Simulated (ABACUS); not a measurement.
# MoS₂: single-point calculation at one volume of an equation of state (part 2 of 2)

The same run, continued: MoS₂ (R-3m, 3 atoms in the cell); Kohn-Sham DFT of a periodic cell, PBE, PseudoDojo NC SR 0.4.1 PBE standard, no spin polarisation (ABACUS 3.10.1); cutoff 1102.06 eV, 10×10×10 k-mesh, fermi-dirac of 0.05 eV. The structure derives from an entry of the Crystallography Open Database. It belongs to a series of runs on one base structure; here: volume scaled by 1.04.

Geometry of the input (Å; fractional positions):
```
1.6064  0.9274  6.1955
-1.6064  0.9274  6.1955
0.0000  -1.8549  6.1955
Mo 0.0000  0.0000  0.0000
S  0.2500  0.2500  0.2500
S  0.7500  0.7500  0.7500
```

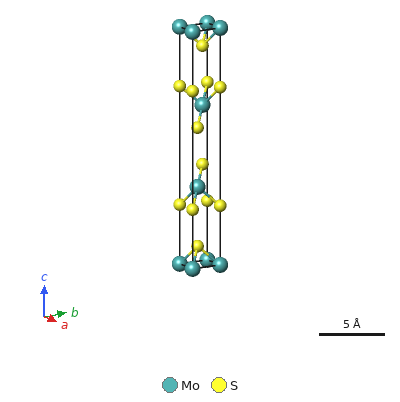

**Figure 1.** The input geometry (ball-and-stick view of the cell 3 times as large as that of the calculation, set on its symmetry axes, seen slightly off an axis).

The program's output, continued:
```
----------------------------------------------------------
 E_KohnSham     -184.3334583826      -2507.9853660487
 E_Harris       -164.0599528798      -2232.1501727764
 E_Fermi        0.6929321617         9.4278257269
----------------------------------------------------------

 PW ALGORITHM --------------- ION=   1  ELEC=   3--------------------------------

 Density error is 0.0992285202455
                          Error Threshold = 0.00215546823651
----------------------------------------------------------
     Energy           Rydberg                 eV
----------------------------------------------------------
 E_KohnSham     -184.8299487336      -2514.7404638252
 E_Harris       -188.3466450678      -2562.5875721059
 E_Fermi        0.7997645344         10.8813547258
----------------------------------------------------------

 PW ALGORITHM --------------- ION=   1  ELEC=   4--------------------------------

 Density error is 0.00409818377153
                          Error Threshold = 0.00038164815479
----------------------------------------------------------
     Energy           Rydberg                 eV
----------------------------------------------------------
 E_KohnSham     -184.8375810224      -2514.8443064410
 E_Harris       -185.4969506645      -2523.8154906617
 E_Fermi        0.7870492385         10.7083542506
----------------------------------------------------------

 PW ALGORITHM --------------- ION=   1  ELEC=   5--------------------------------

 Density error is 0.000506804078056
                          Error Threshold = 1.57622452751e-05
----------------------------------------------------------
     Energy           Rydberg                 eV
----------------------------------------------------------
 E_KohnSham     -184.8384991248      -2514.8567978654
 E_Harris       -184.5799199609      -2511.3386478528
 E_Fermi        0.7834646060         10.6595828227
----------------------------------------------------------

 PW ALGORITHM --------------- ION=   1  ELEC=   6--------------------------------

 Density error is 2.52431965942e-05
                          Error Threshold = 1.94924645406e-06
----------------------------------------------------------
     Energy           Rydberg                 eV
----------------------------------------------------------
 E_KohnSham     -184.8385433471      -2514.8573995412
 E_Harris       -184.7798136176      -2514.0583405780
 E_Fermi        0.7843974425         10.6722747142
----------------------------------------------------------

 PW ALGORITHM --------------- ION=   1  ELEC=   7--------------------------------

 Density error is 1.61804202829e-07
                          Error Threshold = 9.70892176702e-08
----------------------------------------------------------
     Energy           Rydberg                 eV
----------------------------------------------------------
 E_KohnSham     -184.8385483745      -2514.8574679416
 E_Harris       -184.8406687149      -2514.8863166531
 E_Fermi        0.7846850411         10.6761876944
----------------------------------------------------------

 PW ALGORITHM --------------- ION=   1  ELEC=   8--------------------------------

 Density error is 1.4674813145e-07
                          Error Threshold = 6.22323857036e-10
----------------------------------------------------------
     Energy           Rydberg                 eV
----------------------------------------------------------
 E_KohnSham     -184.8385485908      -2514.8574708847
 E_Harris       -184.8424638778      -2514.9107410967
 E_Fermi        0.7847159892         10.6766087646
----------------------------------------------------------

 PW ALGORITHM --------------- ION=   1  ELEC=   9--------------------------------

 Density error is 2.87595417882e-09
                          Error Threshold = 5.64415890191e-10
----------------------------------------------------------
     Energy           Rydberg                 eV
----------------------------------------------------------
 E_KohnSham     -184.8385486128      -2514.8574711845
 E_KS(sigma->0) -184.8383144331      -2514.8542850059
 E_Harris       -184.8379553226      -2514.8493990569
 E_band         -12.2599978669       -166.8058284573
 E_one_elec     -88.8467951372       -1208.8226629052
 E_Hartree      55.0748833603        749.3322303861
 E_xc           -33.3315627956       -453.4991772649
 E_Ewald        -117.7346056809      -1601.8614890434
 E_entropy(-TS) -0.0004683594        -0.0063723571
 E_descf        0.0000000000         0.0000000000
 E_exx          0.0000000000         0.0000000000
 E_Fermi        0.7847090309         10.6765140921
----------------------------------------------------------

 charge density convergence is achieved
 final etot is -2514.8574712 eV
 EFERMI = 10.676514092 eV

 STATE ENERGY(eV) AND OCCUPATIONS    NSPIN == 1
 1/29 kpoint (Cartesian) = 0.0000 0.0000 0.0000 (4605 pws)
       1       -51.1629     0.00200000
       2       -25.2012     0.00200000
       3       -25.1556     0.00200000
       4       -25.1556     0.00200000
       5       -4.27395     0.00200000
       6       -2.76594     0.00200000
       7        3.85390     0.00200000
       8        6.61661     0.00200000
       9        6.61661     0.00200000
      10        8.92017     0.00200000
      11        9.52728     0.00200000
      12        9.68414     0.00200000
      13        9.68414     0.00200000
      14        10.3670     0.00199591
      15        10.3670     0.00199591
      16        13.8625    4.24123e-31
      17        13.8625    4.24123e-31

 2/29 kpoint (Cartesian) = 0.031126 0.017971 0.0053803 (4620 pws)
       1       -51.1598      0.0120000
       2       -25.1948      0.0120000
       3       -25.1886      0.0120000
       4       -25.1632      0.0120000
       5       -4.11991      0.0120000
       6       -2.73749      0.0120000
       7        4.05510      0.0120000
       8        6.27101      0.0120000
       9        6.69817      0.0120000
      10        8.76464      0.0120000
      11        9.07642      0.0120000
      12        9.17436      0.0120000
      13        9.59951      0.0120000
      14        10.6243     0.00887820
      15        10.8743    0.000225288
      16        13.4572    8.44139e-27
      17        13.7690    1.65341e-29

 3/29 kpoint (Cartesian) = 0.062252 0.035941 0.010761 (4610 pws)
       1       -51.1515      0.0120000
       2       -25.2745      0.0120000
       3       -25.1829      0.0120000
       4       -25.1775      0.0120000
       5       -3.69403      0.0120000
       6       -2.65221      0.0120000
       7        4.56069      0.0120000
       8        5.76574      0.0120000
       9        6.82385      0.0120000
      10        7.22863      0.0120000
      11        8.70231      0.0120000
      12        8.95981      0.0120000
      13        9.39873      0.0120000
      14        10.9964    1.99467e-05
      15        11.3545    1.54842e-08
      16        13.2868    2.54812e-25
      17        13.6781    1.01708e-28

 4/29 kpoint (Cartesian) = 0.093379 0.053912 0.016141 (4615 pws)
       1       -51.1412      0.0120000
       2       -25.3790      0.0120000
       3       -25.2072      0.0120000
       4       -25.1563      0.0120000
       5       -3.13920      0.0120000
       6       -2.48268      0.0120000
       7        4.85494      0.0120000
       8        5.60502      0.0120000
       9        5.95974      0.0120000
      10        6.74991      0.0120000
      11        8.21627      0.0120000
      12        8.70350      0.0120000
      13        9.05112      0.0120000
      14        11.5182    5.86113e-10
      15        11.5928    1.31872e-10
      16        13.7569    2.10404e-29
      17        13.8093    7.38688e-30

 5/29 kpoint (Cartesian) = 0.12450 0.071883 0.021521 (4610 pws)
       1       -51.1329      0.0120000
       2       -25.4622      0.0120000
       3       -25.2268      0.0120000
       4       -25.1391      0.0120000
       5       -2.79002      0.0120000
       6       -2.12109      0.0120000
       7        4.32600      0.0120000
       8        5.10825      0.0120000
       9        6.11169      0.0120000
      10        6.56255      0.0120000
      11        7.69996      0.0120000
      12        8.87855      0.0120000
      13        8.94665      0.0120000
      14        11.5770    1.81036e-10
      15        12.2128    5.43139e-16
      16        13.8680    2.28371e-30
      17        14.3861    7.21246e-35

 6/29 kpoint (Cartesian) = 0.15563 0.089854 0.026901 (4608 pws)
       1       -51.1297     0.00600000
       2       -25.4937     0.00600000
       3       -25.2342     0.00600000
       4       -25.1325     0.00600000
       5       -2.71144     0.00600000
       6       -1.87768     0.00600000
       7        3.85697     0.00600000
       8        5.52105     0.00600000
       9        5.55895     0.00600000
      10        6.47871     0.00600000
      11        7.85380     0.00600000
      12        8.81035     0.00600000
      13        9.06313     0.00600000
      14        11.6152    4.21586e-11
      15        12.4828    1.22614e-18
      16        13.9088    5.04399e-31
      17        14.6297    2.76288e-37

[... levels at 23 further k points ...]

------------------------------------------------------------------------------------------
 TOTAL-FORCE (eV/Angstrom)
------------------------------------------------------------------------------------------
                       Mo1         0.0000000000         0.0000000000         0.0000000000
                        S1         0.0000000000         0.0000000000        -0.3436809098
                        S2         0.0000000000         0.0000000000         0.3436809098
------------------------------------------------------------------------------------------

----------------------------------------------------------------
 TOTAL-STRESS (KBAR)
----------------------------------------------------------------
         8.4985878375        -0.0000000000        -0.0000000000
         0.0000000000         8.4985878377        -0.0000000000
        -0.0000000000        -0.0000000000        42.8125031385
----------------------------------------------------------------
 TOTAL-PRESSURE: 19.936560 KBAR

 --------------------------------------------
 !FINAL_ETOT_IS -2514.8574711845153615 eV
 --------------------------------------------
```

Standard output:
```
ABACUS v3.10.1

               Atomic-orbital Based Ab-initio Computation at UStc

%%%%%%%%%%%%%%%%%%%%%%%%%%%%%%%%%%%%%%%%%%%%%%%%%%%%%%%%%%%%%%%%%%%%%%%%%%%%%%%%%%%%%%%%%%%%%%%%%%%%%%%%%
 Warning: the number of valence electrons in pseudopotential > 6 for Mo: [Kr] 4d5 5s1
 Pseudopotentials with additional electrons can yield (more) accurate outcomes, but may be less efficient.
 If you're confident that your chosen pseudopotential is appropriate, you can safely ignore this warning.
%%%%%%%%%%%%%%%%%%%%%%%%%%%%%%%%%%%%%%%%%%%%%%%%%%%%%%%%%%%%%%%%%%%%%%%%%%%%%%%%%%%%%%%%%%%%%%%%%%%%%%%%%

 UNIFORM GRID DIM        : 72 * 72 * 72
 UNIFORM GRID DIM(BIG)   : 72 * 72 * 72
 ---------------------------------------------------------
 Self-consistent calculations for electrons
 ---------------------------------------------------------
 SPIN    KPOINTS         PROCESSORS  THREADS
 1       116             4           4
 ---------------------------------------------------------
 Use plane wave basis
 ---------------------------------------------------------
 ELEMENT NATOM       XC
 Mo      1
 S       2
 ---------------------------------------------------------
 Initial plane wave basis and FFT box
 ---------------------------------------------------------
 -------------------------------------------
 SELF-CONSISTENT :
 -------------------------------------------
 START CHARGE      : atomic
 ITER       ETOT/eV          EDIFF/eV         DRHO     TIME/s
 DA1     -2.51120002e+03   0.00000000e+00   5.6042e-01  14.64
 DA2     -2.50798537e+03   3.21465126e+00   3.4260e+00  16.56
 DA3     -2.51474046e+03  -6.75509778e+00   9.9229e-02  14.18
 DA4     -2.51484431e+03  -1.03842616e-01   4.0982e-03  11.98
 DA5     -2.51485680e+03  -1.24914244e-02   5.0680e-04  12.37
 DA6     -2.51485740e+03  -6.01675753e-04   2.5243e-05  11.36
 DA7     -2.51485747e+03  -6.84004392e-05   1.6180e-07  11.78
 DA8     -2.51485747e+03  -2.94315699e-06   1.4675e-07  18.45
 DA9     -2.51485747e+03  -2.99769212e-07   2.8760e-09  12.56
----------------------------------------------------------------
 TOTAL-STRESS (KBAR)
----------------------------------------------------------------
         8.4985878375        -0.0000000000        -0.0000000000
         0.0000000000         8.4985878377        -0.0000000000
        -0.0000000000        -0.0000000000        42.8125031385
----------------------------------------------------------------
 TOTAL-PRESSURE: 19.936560 KBAR
```

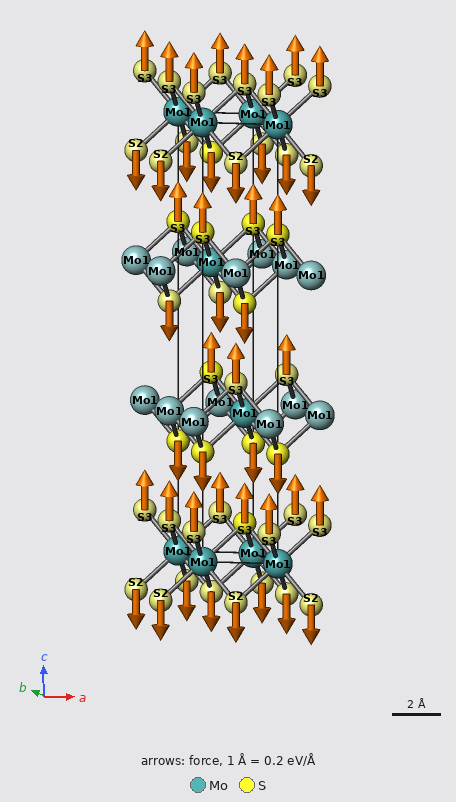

**Figure 2.** Forces on the atoms as orange arrows (ball-and-stick view of the cell 3 times as large as that of the calculation, set on its symmetry axes, seen slightly off an axis; neighbours outside the cell are drawn fainter; atoms are numbered from 1 in the order of the input). The largest act on S2, S3 (0.34 eV/Å). The geometry is not a stationary point of this energy.

Summary:

```json
{"quantity": "outcome", "value": "converged"}
{"quantity": "space group (tolerance 0.01 Å)", "value": "R-3m (166)"}
{"quantity": "electrons treated", "value": "26"}
{"quantity": "free energy", "value": "−2514.8575 eV"}
{"quantity": "Fermi energy", "value": "10.677 eV"}
{"quantity": "gap on the k-point mesh", "value": "none (metallic)"}
{"quantity": "pressure", "value": "1.99 GPa"}
{"quantity": "largest force (length of the vector)", "value": "0.344 eV/Å"}
{"quantity": "wall time", "value": "2.1 min (CPU time 8.5 min)"}
{"quantity": "peak memory", "value": "0.76 GiB"}
```

Hardware: 4 MPI ranks of Intel Xeon Platinum 8488C (Sapphire Rapids). The host was shared with other jobs.
